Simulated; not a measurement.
InSb (space group Fm-3m, No. 225). Coordinates: the input geometry of an electronic-structure calculation (not necessarily at equilibrium).

```cif
data_structure
_symmetry_space_group_name_H-M 'Fm-3m'
_symmetry_Int_Tables_number 225
_cell_length_a 6.1503
_cell_length_b 6.1503
_cell_length_c 6.1503
_cell_angle_alpha 90.000
_cell_angle_beta 90.000
_cell_angle_gamma 90.000
_cell_volume 232.64
loop_
_atom_site_label
_atom_site_type_symbol
_atom_site_symmetry_multiplicity
_atom_site_Wyckoff_symbol
_atom_site_fract_x
_atom_site_fract_y
_atom_site_fract_z
_atom_site_occupancy
In1 In 4 a 0.00000 0.00000 0.00000 1
Sb1 Sb 4 b 0.50000 0.00000 0.00000 1
```

Bonds are taken as In–Sb below 3.5 Å. Simplification: prune 0- and 1-connected atoms, fold 2-connected ones into links.

What net does this leave?

The result is a uninodal 6-connected, three-periodic net: In and Sb are 6-connected nodes. It is the pcu net, known from NaCl, ReO3 and the B-X framework of perovskite. It is a single net, without interpenetration.

```
     node  links  point symbol  coordination sequence
In and Sb      6      4^12.6^3             6 18 38 66
```

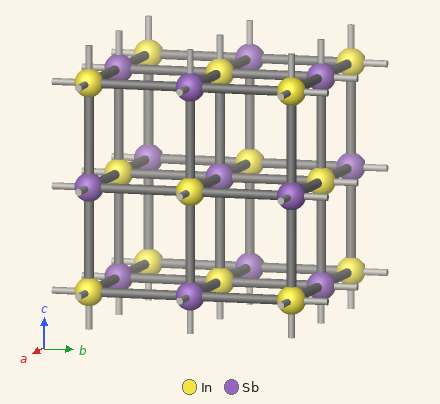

Nodes are coloured by element. Edges to nodes outside the piece are drawn as stubs.

Run time: the PBE single point behind this (2 atoms in its input) took 27 s (wall time) on one thread of Intel Xeon Platinum 8488C (Sapphire Rapids). Launch command: `dft run input.yaml --threads 1 --pin off --max-ram 2560MiB --backend cpu --events-out ev --progress --plain --runs-dir out`. The host was shared with other jobs. The program was a development build.
